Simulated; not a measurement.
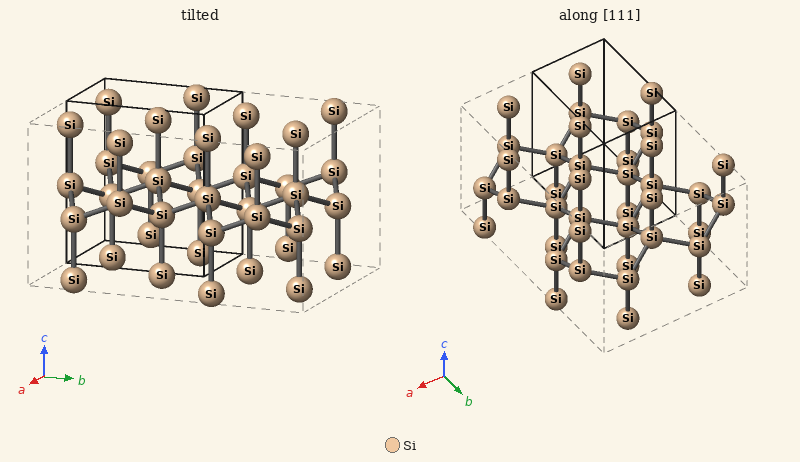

The crystal in a ball-and-stick representation, seen slightly off an axis and along [111]. Shown are 2×2×1 repeats of the conventional unit cell, one of them outlined in solid lines. Cell: a = 3.831 Å, b = 5.641 Å, c = 6.333 Å, α = 90.00°, β = 90.00°, γ = 90.00°.

Explain the picture.

The element is silicon. The structure has Cmcm (No. 63) symmetry and a base-centred orthorhombic lattice. The cell holds eight atoms. The neighbours of Si are four Si in a distorted tetrahedral arrangement at about 2.0 to 2.4 Å. The bonds build a three-dimensional framework.

Origin of the cell: a structure listed in the Materials Project. The cell was then strained or its atoms displaced on purpose. It was run through an electronic-structure code as a DFT input.

At this level of theory the cell isn't at rest (compressed, at 26 GPa and force components up to 3.4 eV/Å), so its distances can differ from those at equilibrium, the more so the softer the solid.

Timing: the PBE single point behind this (4 atoms in its input) took 14 s on one thread of Intel Xeon at 2.7 GHz, with a peak memory of 0.43 GiB. The host was shared, so the time is rough. The program was a development build.
